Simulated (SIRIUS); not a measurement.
**A series of single points on BN**

System: BN (2 atoms in the cell).
Method: Kohn-Sham DFT of a periodic cell, PBE, dojo-sr-pbe-0.4.1-standard, no spin polarisation (SIRIUS 7.10.0).

The 7 runs differ only in the geometry, by an even scaling of the cell at fixed fractional positions. The structure derives from a Materials Project entry.

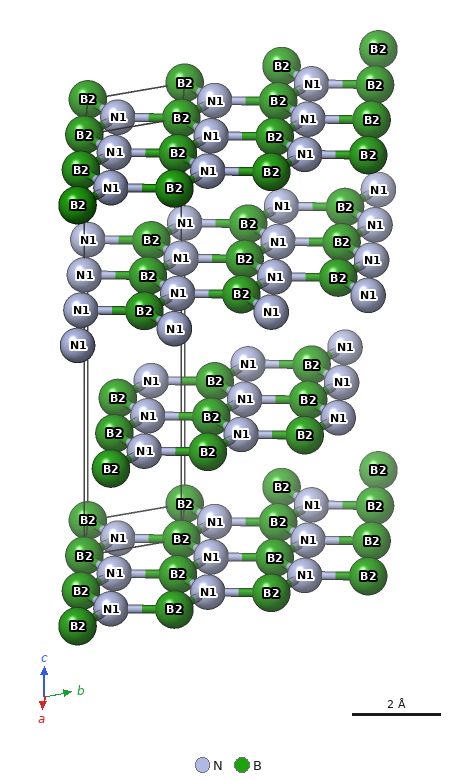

Figure 1. The structure of run 4 (ball-and-stick view of the cell 3 times as large as that of the calculation, set on its symmetry axes, repeated 3 × 3 × 1, seen at an oblique angle; atoms are numbered from 1 in the order of the input).

### Input of run 4
```
{
  "control": {
    "processing_unit": "cpu",
    "verbosity": 2,
    "num_bands_to_print": 10,
    "print_forces": true,
    "print_stress": true
  },
  "parameters": {
    "electronic_structure_method": "pseudopotential",
    "xc_functionals": ["XC_GGA_X_PBE", "XC_GGA_C_PBE"],
    "gk_cutoff": 9.2,
    "pw_cutoff": 18.4,
    "ngridk": [12, 12, 12],
    "shiftk": [0, 0, 0],
    "smearing": "fermi_dirac",
    "smearing_width": 0.0018374661,
    "num_bands": 10,
    "num_mag_dims": 0,
    "num_dft_iter": 100,
    "energy_tol": 1e-08,
    "density_tol": 1e-06
  },
  "iterative_solver": {
    "type": "davidson",
    "min_tolerance": 1e-09,
    "tolerance_scale": [0.1, 0.25]
  },
  "mixer": {
    "type": "anderson",
    "beta": 0.7,
    "max_history": 8
  },
  "settings": {
    "tol_ne": 1e-10,
    "pseudo_grid_cutoff": 6.5
  },
  "unit_cell": {
    "lattice_vectors": [
      [0.340970174902, 0.19685922226, 0.919231084352],
      [-0.340970174902, 0.19685922226, 0.919231084352],
      [0.0, -0.39371844452, 0.919231084352]
    ],
    "lattice_vectors_scale": 6.9339716281,
    "atom_coordinate_units": "lattice",
    "atom_types": ["N", "B"],
    "atom_files": {
      "B": "B.json",
      "N": "N.json"
    },
    "atoms": {
      "N": [
        [0.6672382, 0.6672382, 0.6672382]
      ],
      "B": [
        [0.0003288, 0.0003288, 0.0003288]
      ]
    }
  }
}
```

Command:
```bash
upf_to_json B.upf
upf_to_json N.upf
OMP_NUM_THREADS=1 sirius.scf --input=sirius.json --output=out.json --task=0
```

Lattice vectors (Å) and fractional positions of run 4:
```
   1.251122    0.722335    3.372934
  -1.251122    0.722335    3.372934
   0.000000   -1.444671    3.372934
N   0.667238  0.667238  0.667238
B   0.000329  0.000329  0.000329
```

Run 6 has the same physical settings and fractional positions; its lattice vectors (Å) are:
```
   1.267586    0.731841    3.417320
  -1.267586    0.731841    3.417320
   0.000000   -1.463682    3.417320
```

### Results, with one run withheld

```csv
run,volume per atom (Å³),"free energy per atom, from the lowest run given (meV)",pressure (GPa),gap on the mesh (eV)
1,8.596,39.62,20.07,4.39
2,8.779,20.26,13.94,4.37
3,8.962,7.58,8.35,4.34
4,9.145,1.00,3.24,4.31
5,9.328,0.00,−1.42,4.29
6,9.510,?,?,?
7,9.693,12.82,−9.57,4.23
```

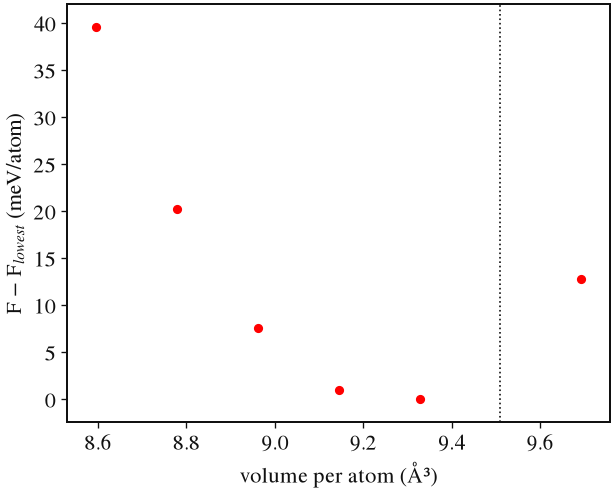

Figure 2. Free energy per atom of the runs given; the dotted line marks run 6.

Fit the runs given and predict run 6.

A cubic polynomial in V^(−2/3) (the Birch–Murnaghan form), fitted to the 6 runs given, misses them by under 0.01 meV per atom. With x = V^(−2/3) − 0.22990 Å⁻², it reads F = 2.9352 + 1933.6 x + 2.9177e+05 x² − 3.1803e+05 x³ (meV per atom). At run 6 it gives 4.07 meV per atom, and the run itself gives 4.09. The slope of the fit gives a pressure −dF/dV of −5.68 GPa there, and the run prints −5.68 GPa. The fit has its minimum at 9.270 Å³ per atom, where V d²F/dV² gives 233 GPa. Cell shape and fractional positions are held, so this is the stiffness under even scaling; the relaxed bulk modulus wasn't computed and can be far lower in a crystal of layers, chains or molecules like this one. The gap on the mesh goes, without turning, from 4.39 eV in run 1 to 4.23 eV in run 7; run 6 has 4.26 eV. These are gaps of this functional on this mesh, which can miss the band edges; they aren't the measured gap.

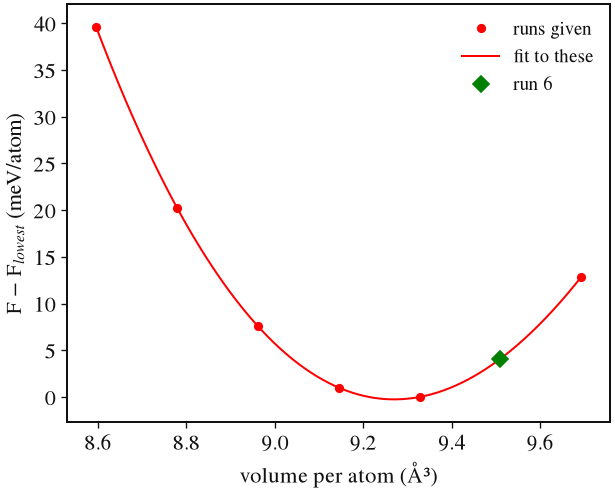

Figure 3. The fit and the withheld run.

### Some lines of the output (run 6)
```
[...]
[find] Total energy                   :     -13.40743611 (Ha),     -26.81487222 (Ry)
[find] Free energy (E-TS)             :     -13.40743611 (Ha),     -26.81487222 (Ry)
[find] band gap (eV)                  :       4.25934659
[find] Efermi                         :       0.20103083
[find] Total energy                   :     -13.40743611 (Ha),     -26.81487223 (Ry)
[find] Free energy (E-TS)             :     -13.40743611 (Ha),     -26.81487223 (Ry)
[find] band gap (eV)                  :       4.25930802
[find] Efermi                         :       0.20103066
[find] band gap (eV)                  :       4.25926535
[find] Efermi                         :       0.20103076
[find] band gap (eV)                  :       4.25924636
[find] Efermi                         :       0.20103059
[find] band gap (eV)                  :       4.25925293
[find] Efermi                         :       0.20103054
```

Run times: 7 timed runs behind this (PBE single point; inputs of 2 atoms) took 1.9 min of wall time each, on one thread of Arm Neoverse V1. The hosts were shared with other jobs, which can slow a run.
